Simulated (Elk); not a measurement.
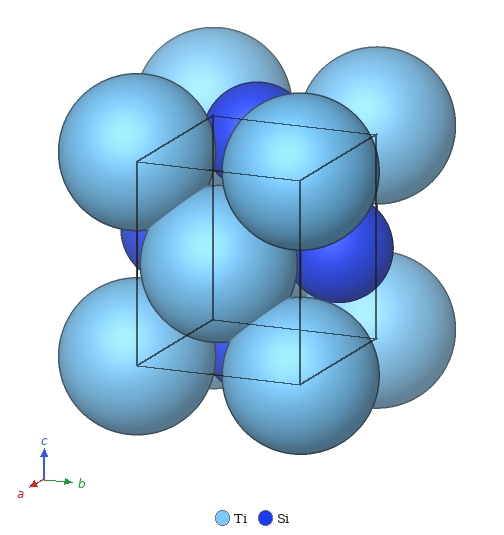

A space-filling rendering, viewed slightly off an axis. The outline marks the conventional unit cell. Cell: a = 3.799 Å, b = 3.613 Å, c = 4.279 Å, α = 90.00°, β = 90.00°, γ = 90.00°.

Explain the picture.

Chemical formula TiSi. The atoms follow space group Amm2 (No. 38); the Bravais lattice is base-centred orthorhombic. Atoms per cell: 4 (2 Ti, 2 Si). Each Ti has eight Si and four Ti (about 2.6 to 2.9 Å to Si, 2.8 Å to Ti). Each Si atom is coordinated by eight Ti in a distorted cubic arrangement at about 2.6 to 2.9 Å.

It goes back to a structure listed in the Materials Project. Earlier steps of the study may have refined or changed the cell and positions. It was run through Elk as a DFT input.

Time and hardware: the Elk run behind this (2 atoms in its input) took 4.4 min of wall time on one thread of Arm Neoverse N1. Launch command: `OMP_NUM_THREADS=1 elk`. The host was shared, so the time is rough.
